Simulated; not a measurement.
## Electronic structure of Li4H6Ru in real space

Input

```
crystal:
  lattice:
    - [4.0448884743, 2.3353174495, 3.2866293096]
    - [-4.0448884743, 2.3353174495, 3.2866293096]
    - [0.0, -4.670634899, 3.2866293096]
  atoms:
    - { symbol: Li, position: [0.25, 0.25, 0.25] }
    - { symbol: Li, position: [0.75, 0.75, 0.75] }
    - { symbol: Li, position: [0.63475932, 0.25, 0.86524068] }
    - { symbol: Li, position: [0.86524068, 0.63475932, 0.25] }
    - { symbol: Li, position: [0.25, 0.86524068, 0.63475932] }
    - { symbol: Li, position: [0.13475932, 0.36524068, 0.75] }
    - { symbol: Li, position: [0.75, 0.13475932, 0.36524068] }
    - { symbol: Li, position: [0.36524068, 0.75, 0.13475932] }
    - { symbol: H, position: [0.54783917, 0.4398583, 0.21063268] }
    - { symbol: H, position: [0.21063268, 0.54783917, 0.4398583] }
    - { symbol: H, position: [0.4398583, 0.21063268, 0.54783917] }
    - { symbol: H, position: [0.04783917, 0.71063268, 0.9398583] }
    - { symbol: H, position: [0.9398583, 0.04783917, 0.71063268] }
    - { symbol: H, position: [0.71063268, 0.9398583, 0.04783917] }
    - { symbol: H, position: [0.45216083, 0.5601417, 0.78936732] }
    - { symbol: H, position: [0.78936732, 0.45216083, 0.5601417] }
    - { symbol: H, position: [0.5601417, 0.78936732, 0.45216083] }
    - { symbol: H, position: [0.95216083, 0.28936732, 0.0601417] }
    - { symbol: H, position: [0.0601417, 0.95216083, 0.28936732] }
    - { symbol: H, position: [0.28936732, 0.0601417, 0.95216083] }
    - { symbol: Ru, position: [0.5, 0.5, 0.5] }
    - { symbol: Ru, position: [0.0, 0.0, 0.0] }
kpoints:
  mp_grid: { grid: [5, 5, 5] }
scf:
  occupations: { method: fermi_dirac, width: 0.05 }
hamiltonian:
  xc: pbe
  pseudopotentials: { kind: paw }
output:
  forces: true
  stress: true
  populations: true
  efg:
    quadrupole_moments_barn: { Li: -0.0401, H: 0.00285783, Ru: 0.079 }
    contact_densities: true
  write_density: true
  write_potential: true
  elf: true
  volumetric_format: npy
```

Run with:

```sh
dft run input.yaml --threads 1 --pin off --max-ram 2560MiB --backend cpu --events-out ev --progress --plain --runs-dir out
```

Below, planes, directions and counts refer to the conventional cell (a = 8.09 Å, b = 8.09 Å, c = 9.86 Å, α = 90.00°, β = 90.00°, γ = 120.00°).

Space group R-3c; a cell that goes back to a database of computed crystals (as listed there, or changed since), not necessarily the ambient phase; computed without spin polarisation.

Method: DFT, PBE, plane-wave PAW, default files, scalar-relativistic.

In a PAW calculation such maps are meaningful between the atoms, not at the nuclei.

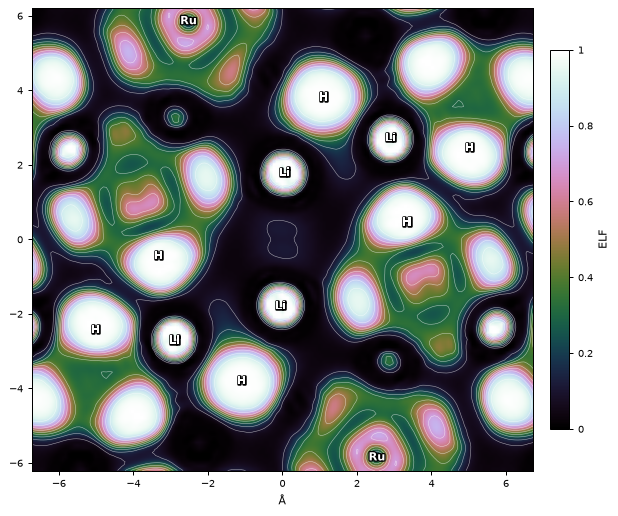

Figure 1. ELF on the (111) plane of the conventional cell.

> Interpret the plot.

The plane passes through Li, H and Ru nuclei. Atoms just off the plane (Li, 0.3 Å away, H, 0.4 Å away and Ru, 0.6 Å away) can leave unmarked features too. The features right at Li and Ru lie inside the PAW spheres, where the map follows smoothed inner orbitals and isn't to be read closely.

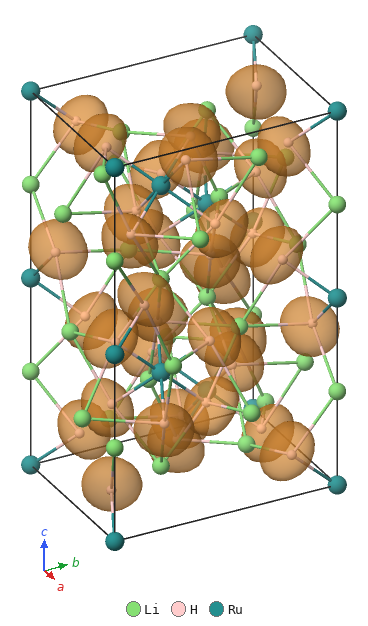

Figure 2. Isosurface of the electron localisation function at 0.85 (orange), seen slightly off an axis. Only the valence region is drawn (cores and ρ < 0.01 e/Å³ removed). Sticks mark near contacts.

> Describe the localisation domains.

At this value the surface marks out 36 regions around hydrogen nuclei, counted in one cell of 66 atoms. Any copies at cell faces, edges or corners count once.


Ru–H (1.71 Å): the ELF climbs to about 1 towards the hydrogen. Li–H (2.03 Å): the ELF climbs to about 1 towards the hydrogen (an ionic contact to a hydride ion).

> Metal or insulator at this level of theory?

It is gapped, with a Kohn–Sham gap of 2.4 eV at the computed k-points (the band edges may lie off the mesh, which would make the gap smaller).

Timing: the run behind this (22 atoms in its input) took 10 s (wall time) on one thread of Intel Xeon 6975P-C (Granite Rapids). The host was shared, so the time is rough. The program was a development build.
